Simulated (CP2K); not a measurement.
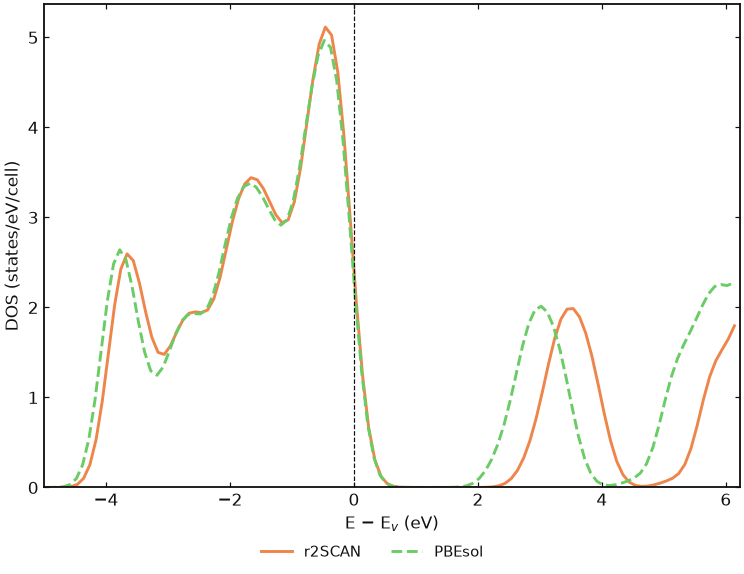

Total densities of states of CdI2-type CdI2, space group P-3m1, 3 atoms in the cell (a = 4.244 Å, c = 6.859 Å (hexagonal axes)), by two methods on the same cell. The DOS curves are built from the levels of the k mesh with Gaussians 0.55 eV wide, which also blur the band edges; ripples of that width can come from the mesh. Each is counted from its own valence-band top.

> How do the methods compare?

r2SCAN gives a gap of 2.81 eV and PBEsol gives a gap of 2.29 eV.

Settings. r2SCAN: POTENTIAL_UZH I GTH-SCAN-q7, Cd GTH-SCAN-q12; TZVP-MOLOPT-SCAN-GTH basis, no spin polarisation, no spin-orbit coupling, 7×7×4 k mesh, Fermi-Dirac smearing of 0.05 eV (CP2K 2026.2). PBEsol: POTENTIAL_UZH I GTH-PBE-q7, Cd GTH-PBE-q12; TZVP-MOLOPT-PBE-GTH basis, no spin polarisation, no spin-orbit coupling, 7×7×4 k mesh, Fermi-Dirac smearing of 0.05 eV (CP2K).

Gaps are the smallest over all k points computed. The basis of atomic orbitals isn't converged, which shifts gaps and empty levels. Spin-orbit coupling is left out, which matters for I. LDA, GGA and most meta-GGA functionals understate gaps. PBEsol: the potentials were made for another functional.

Wall-clock times with 3 atoms in the input: PBEsol band structure, 23 s; r2SCAN band structure, 56 s. They ran on one thread of Arm Neoverse V1. Launch command: `OMP_NUM_THREADS=1 cp2k.psmp -i cdi2_bands.inp -o cdi2_bands.out`. This isn't a like-for-like benchmark. The hosts were shared, so the times are rough.
